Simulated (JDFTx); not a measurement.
## InAs: single-point calculation at one volume of an equation of state

The run: single-point calculation at one volume of an equation of state of InAs (2 atoms in the cell). Method and program: Kohn-Sham DFT of a periodic cell, PBEsol, PseudoDojo-SR-PBEsol-0.4.1-standard, no spin polarisation (JDFTx 1.7.0 (patched build)).

The structure derives from a Materials Project entry. It belongs to a series of runs on one base structure; here: volume scaled by 1.06.

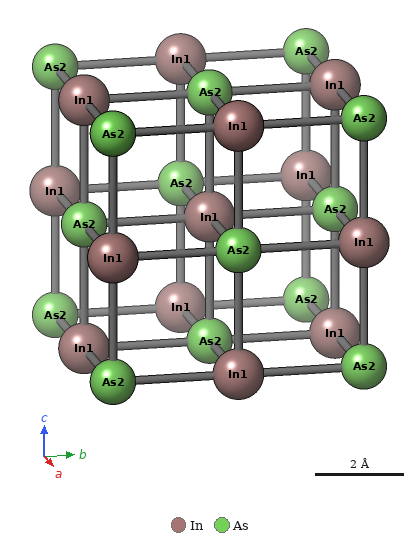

Fig. 1: The structure (ball-and-stick view of the cell 4 times as large as that of the calculation, set on its symmetry axes, seen slightly off an axis; atoms are numbered from 1 in the order of the input). An atom can appear more than once, as a periodic image.

### Input file
```
lattice \
    0.0000000000     5.5439576610     5.5439576610 \
    5.5439576610     0.0000000000     5.5439576610 \
    5.5439576610     5.5439576610     0.0000000000
coords-type Lattice
ion In     0.5000000000     0.5000000000     0.5000000000 1
ion As     0.0000000000     0.0000000000     0.0000000000 1

ion-species pseudo/In.upf
ion-species pseudo/As.upf
elec-cutoff 42 336
elec-ex-corr gga-PBEsol
kpoint-folding 8 8 8
elec-smearing Fermi 0.0018374661
elec-n-bands 21
electronic-SCF nIterations 100 energyDiffThreshold 1e-09
electronic-minimize nIterations 30 energyDiffThreshold 1e-7
forces-output-coords Cartesian

dump-name run.$VAR
dump End Ecomponents EigStats BandEigs Kpoints Forces Stress
```

Run as:
```bash
jdftx -c 1 -i InAs.in -o InAs.out
```

### The program's output
```
*************** JDFTx 1.7.0 (patched build) ***************

Input parsed successfully to the following command list (including defaults):
[... the input with its defaults ...]

---------- Setting up symmetries ----------

Found 48 point-group symmetries of the bravais lattice
Found 48 space-group symmetries with basis
Applied RMS atom displacement 0 bohrs to make symmetries exact.

---------- Initializing the Grid ----------
R =
[            0      5.54396      5.54396  ]
[      5.54396            0      5.54396  ]
[      5.54396      5.54396            0  ]
unit cell volume = 340.792
G =
[   -0.56667    0.56667    0.56667  ]
[    0.56667   -0.56667    0.56667  ]
[    0.56667    0.56667   -0.56667  ]
Minimum fftbox size, Smin = [  68  68  68  ]
Chosen fftbox size, S = [  70  70  70  ]

---------- Initializing tighter grid for wavefunction operations ----------
R =
[            0      5.54396      5.54396  ]
[      5.54396            0      5.54396  ]
[      5.54396      5.54396            0  ]
unit cell volume = 340.792
G =
[   -0.56667    0.56667    0.56667  ]
[    0.56667   -0.56667    0.56667  ]
[    0.56667    0.56667   -0.56667  ]
Minimum fftbox size, Smin = [  48  48  48  ]
Chosen fftbox size, S = [  48  48  48  ]

---------- Exchange Correlation functional ----------
Initalized PBEsol GGA exchange.
Initalized PBEsol GGA correlation.

---------- Setting up pseudopotentials ----------
Width of ionic core gaussian charges (only for fluid interactions / plotting) set to 0

Reading pseudopotential file 'pseudo/In.upf':
  'In' pseudopotential, 'PBESOL' functional
  Generated using ONCVPSP code by D. R. Hamann
  13 valence electrons, 3 orbitals, 6 projectors, 1001 radial grid points, with lMax = 2
    4D    l: 2   occupation: 10.0   eigenvalue: -0.683211
    5S    l: 0   occupation:  2.0   eigenvalue: -0.303394
    5P    l: 1   occupation:  1.0   eigenvalue: -0.092565
  Core radius for overlap checks: 2.17 bohrs.

Reading pseudopotential file 'pseudo/As.upf':
  'As' pseudopotential, 'PBESOL' functional
  Generated using ONCVPSP code by D. R. Hamann
  15 valence electrons, 3 orbitals, 6 projectors, 1001 radial grid points, with lMax = 2
    3D    l: 2   occupation: 10.0   eigenvalue: -1.493596
    4S    l: 0   occupation:  2.0   eigenvalue: -0.532985
    4P    l: 1   occupation:  3.0   eigenvalue: -0.190970
  Core radius for overlap checks: 1.74 bohrs.

Initialized 2 species with 2 total atoms.

Folded 1 k-points by 8x8x8 to 512 k-points.

---------- Setting up k-points, bands, fillings ----------
Reduced to 29 k-points under symmetry.
Computing the number of bands and number of electrons
Calculating initial fillings.
nElectrons:  28.000000   nBands: 21   nStates: 29

----- Setting up reduced wavefunction bases (one per k-point) -----
average nbasis = 4432.744 , ideal nbasis = 4430.550

---------- Setting up ewald sum ----------
Optimum gaussian width for ewald sums = 2.517970 bohr.
Real space sum over 1331 unit cells with max indices [  5  5  5  ]
Reciprocal space sum over 2197 terms with max indices [  6  6  6  ]

---------- Allocating electronic variables ----------
Initializing wave functions:  linear combination of atomic orbitals
Note: number of bands (21) exceeds available atomic orbitals (18)
In pseudo-atom occupations:   s ( 2 )  p ( 1 )  d ( 10 )
As pseudo-atom occupations:   s ( 2 )  p ( 3 )  d ( 10 )
	FillingsUpdate:  mu: +0.358450081  nElectrons: 28.000000
LCAOMinimize: Iter:   0  F: -152.5883287299915594  |grad|_K:  1.914e-03  alpha:  1.000e+00
	FillingsUpdate:  mu: +0.344473352  nElectrons: 28.000000
LCAOMinimize: Iter:   1  F: -152.5993641528258991  |grad|_K:  5.714e-05  alpha:  4.269e-01  linmin:  6.093e-02  cgtest: -1.798e-01
	FillingsUpdate:  mu: +0.344678181  nElectrons: 28.000000
LCAOMinimize: Iter:   2  F: -152.5993817103657193  |grad|_K:  1.154e-05  alpha:  8.833e-01  linmin: -7.942e-04  cgtest:  2.576e-01
LCAOMinimize: Encountered beta<0, resetting CG.
	FillingsUpdate:  mu: +0.344754208  nElectrons: 28.000000
LCAOMinimize: Iter:   3  F: -152.5993820539738124  |grad|_K:  8.945e-07  alpha:  4.028e-01  linmin: -2.867e-03  cgtest:  1.806e-02
	FillingsUpdate:  mu: +0.344753315  nElectrons: 28.000000
LCAOMinimize: Iter:   4  F: -152.5993820589318091  |grad|_K:  3.426e-08  alpha:  9.662e-01  linmin: -1.507e-03  cgtest:  1.651e-02
LCAOMinimize: Converged (|Delta F|<1.000000e-06 for 2 iters).

-------- Electronic minimization -----------
Will mix electronic density at each iteration.
	FillingsUpdate:  mu: +0.344753315  nElectrons: 28.000000
	FillingsUpdate:  mu: +0.337310681  nElectrons: 28.000000
SCF: Cycle:  0   F: -152.627656160193396   dF: -2.827e-02   |Residual|: 2.365e-02   |deigs|: 1.960e-01
	FillingsUpdate:  mu: +0.334833069  nElectrons: 28.000000
SCF: Cycle:  1   F: -152.628801072978519   dF: -1.145e-03   |Residual|: 1.018e-02   |deigs|: 8.424e-03
	FillingsUpdate:  mu: +0.333978133  nElectrons: 28.000000
SCF: Cycle:  2   F: -152.628878815998661   dF: -7.774e-05   |Residual|: 3.411e-03   |deigs|: 2.663e-03
	FillingsUpdate:  mu: +0.334187790  nElectrons: 28.000000
SCF: Cycle:  3   F: -152.628884362674683   dF: -5.547e-06   |Residual|: 5.464e-04   |deigs|: 3.553e-04
	FillingsUpdate:  mu: +0.334221420  nElectrons: 28.000000
SCF: Cycle:  4   F: -152.628886126274182   dF: -1.764e-06   |Residual|: 1.920e-04   |deigs|: 1.646e-04
	FillingsUpdate:  mu: +0.334242891  nElectrons: 28.000000
SCF: Cycle:  5   F: -152.628887163857826   dF: -1.038e-06   |Residual|: 7.757e-05   |deigs|: 1.418e-04
	FillingsUpdate:  mu: +0.334243778  nElectrons: 28.000000
SCF: Cycle:  6   F: -152.628887501239234   dF: -3.374e-07   |Residual|: 2.411e-05   |deigs|: 6.362e-05
	FillingsUpdate:  mu: +0.334247079  nElectrons: 28.000000
SCF: Cycle:  7   F: -152.628887669800861   dF: -1.686e-07   |Residual|: 5.800e-06   |deigs|: 6.261e-05
	FillingsUpdate:  mu: +0.334246925  nElectrons: 28.000000
SCF: Cycle:  8   F: -152.628887741216914   dF: -7.142e-08   |Residual|: 3.842e-06   |deigs|: 4.406e-05
	FillingsUpdate:  mu: +0.334246981  nElectrons: 28.000000
SCF: Cycle:  9   F: -152.628887767351273   dF: -2.613e-08   |Residual|: 2.759e-06   |deigs|: 2.314e-05
	FillingsUpdate:  mu: +0.334247151  nElectrons: 28.000000
SCF: Cycle: 10   F: -152.628887778207343   dF: -1.086e-08   |Residual|: 1.702e-06   |deigs|: 3.167e-05
	FillingsUpdate:  mu: +0.334247253  nElectrons: 28.000000
SCF: Cycle: 11   F: -152.628887781878888   dF: -3.672e-09   |Residual|: 6.857e-07   |deigs|: 1.484e-05
	FillingsUpdate:  mu: +0.334247146  nElectrons: 28.000000
SCF: Cycle: 12   F: -152.628887784060595   dF: -2.182e-09   |Residual|: 8.550e-07   |deigs|: 2.998e-05
	FillingsUpdate:  mu: +0.334247138  nElectrons: 28.000000
SCF: Cycle: 13   F: -152.628887784740641   dF: -6.800e-10   |Residual|: 1.226e-06   |deigs|: 1.643e-05
	FillingsUpdate:  mu: +0.334247184  nElectrons: 28.000000
SCF: Cycle: 14   F: -152.628887785134367   dF: -3.937e-10   |Residual|: 1.023e-06   |deigs|: 1.853e-05
SCF: Converged (|Delta E|<1.000000e-09 for 2 iters).

Setting wave functions to eigenvectors of Hamiltonian

# Stress tensor in Cartesian coordinates [Eh/a0^3]:
[  0.000202879            0            0  ]
[            0  0.000202879            0  ]
[            0            0  0.000202879  ]

# Ionic positions in lattice coordinates:
ion In   0.500000000000000   0.500000000000000   0.500000000000000 1
ion As   0.000000000000000   0.000000000000000   0.000000000000000 1

# Forces in Cartesian coordinates:
force In   0.000000000000000   0.000000000000000  -0.000000000000000 1
force As   0.000000000000000   0.000000000000000   0.000000000000000 1

# Energy components:
   Eewald =     -100.6244824878786517
       EH =       45.6210855399827437
     Eloc =     -124.8168600186163815
      Enl =      -67.0306687712785703
      Exc =      -43.2983882299862017
 Exc_core =       19.6019705533066499
       KE =      117.9188838238354009
-------------------------------------
     Etot =     -152.6284595906349750
       TS =        0.0004281944993944
-------------------------------------
        F =     -152.6288877851343670

IonicMinimize: Iter:   0  F: -152.628887785134367  |grad|_K:       -nan
IonicMinimize: None of the convergence criteria satisfied after 0 iterations.

#--- Lowdin population analysis ---
# oxidation-state In +0.158
# oxidation-state As -0.128

Dumping 'run.eigStats' ...
	eMin: -0.958978 at state 20 ( [ +0.000000 +0.500000 +0.500000 ] spin 0 )
	HOMO: +0.332184 at state 2 ( [ +0.000000 +0.000000 +0.250000 ] spin 0 )
	mu  : +0.334247
	LUMO: +0.335948 at state 9 ( [ +0.000000 +0.125000 -0.375000 ] spin 0 )
	eMax: +0.858615 at state 20 ( [ +0.000000 +0.500000 +0.500000 ] spin 0 )
	HOMO-LUMO gap: +0.003764
	Optical gap  : +0.040846 at state 1 ( [ +0.000000 +0.000000 +0.125000 ] spin 0 )
Done!
```

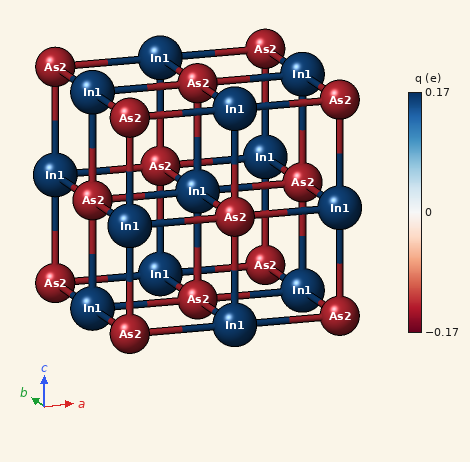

Fig. 2: Löwdin charges, as the colour of each atom (ball-and-stick view of the cell 4 times as large as that of the calculation, set on its symmetry axes, seen slightly off an axis; atoms are numbered from 1 in the order of the input). By element: In +0.16 and As −0.13 e.

### Key numbers

```tsv
quantity	value
outcome	converged
space group (tolerance 0.01 Å)	Fm-3m (225)
electrons treated	28
free energy	−4153.2436 eV
Fermi energy	9.095 eV
gap on the k-point mesh	none (metallic)
pressure	−5.97 GPa
largest force (length of the vector)	under 0.001 eV/Å
hardware	1 thread of Intel Xeon (Sapphire Rapids), 32 GiB of memory available, shared host
wall time	1.7 min
peak memory	0.2 GiB
```

### Remarks

The cell is under a tension of 6.0 GPa at this level, so it is not at its volume of zero pressure.
